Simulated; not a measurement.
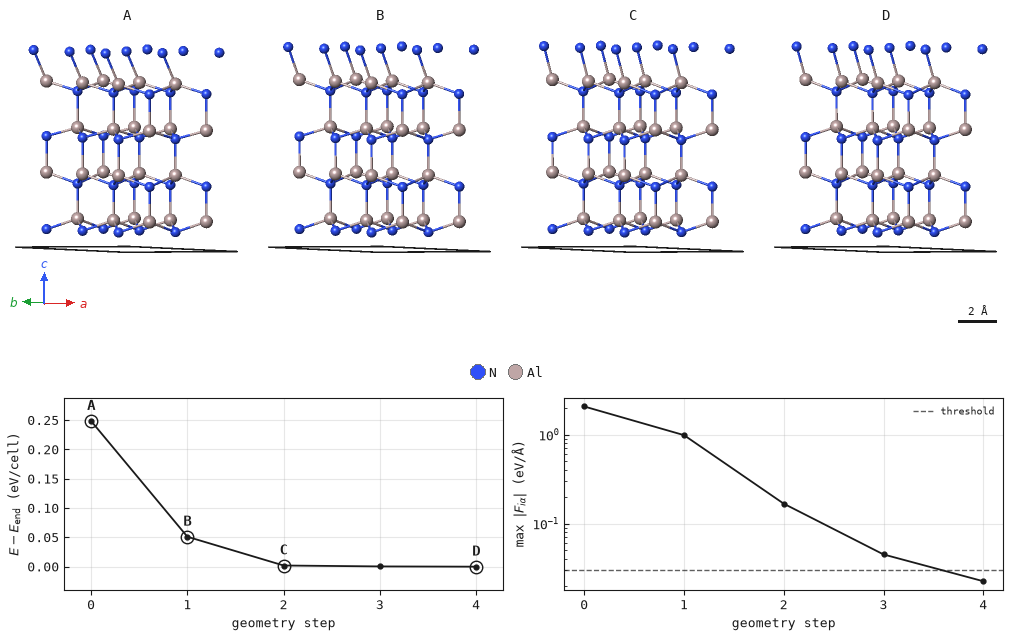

Frames of a constrained relaxation of a slab of composition Al₄N₅ (cut from the P6_3mc phase), marked on the history of the run. Style: ball-and-stick. Shown: the 2 × 3 repeat of the cell, outlined in the plane, without the vacuum, from a free direction.

Case: N put at a bridge N-Al site. The slab is the (0 0 1) face of AlN with N on it. 4 atoms are held fixed.

Computed with DFT r2SCAN, scalar-relativistic, plane waves, PAW. Settings: plane-wave cutoff 500 eV; k-point mesh 9 × 9 × 1; occupations gaussian; smearing width 0.05 eV; collinear spin; dipole correction; atoms relaxed in a fixed cell; force threshold 0.03 eV/Å; at most 70 steps.

Q: Describe the path.

A: After 4 geometry steps the energy has fallen by 0.249 eV per cell of the calculation. Largest force component left free by the constraints: 2.1 eV/Å at the start, 0.023 eV/Å at the end. The atom that moves furthest is an N atom (0.33 Å at 56° to the normal (+c side)). By element the largest moves are N 0.33 Å, Al 0.08 Å. The lattice vectors keep their values. Among the contacts that change: Al–N 1.976 → 1.895 Å, Al–N 1.955 → 1.897 Å, Al–N 1.865 → 1.911 Å, Al–N 1.858 → 1.890 Å. Among the angles between lasting bonds that change: N–Al–N 78.1° → 89.5°, N–Al–N 105.1° → 108.5°, Al–N–Al 105.1° → 108.4°. Cost: 100 s on 2 threads of AMD EPYC 9R45 96-Core Processor (Zen 5) (shared host), peak memory 1.2 GiB. From step 0 to 1: an N atom moves most (0.19 Å), energy −0.197 eV per cell of the calculation. From step 1 to 2: an N atom moves most (0.20 Å), energy −49.1 meV per cell of the calculation. From step 2 to 4: an N atom moves most (0.03 Å), energy −2.0 meV per cell of the calculation.

```
step  E − E(0), meV/atom  largest force component, eV/Å
   0                0.00                         2.0734
   1              -21.94                         0.9877
   2              -27.40                         0.1677
   3              -27.57                         0.0451
   4              -27.62                         0.0226
```

Limits of the set-up: the periodic images lie only 3.1 Å apart, so the values are limited by the cell's size.
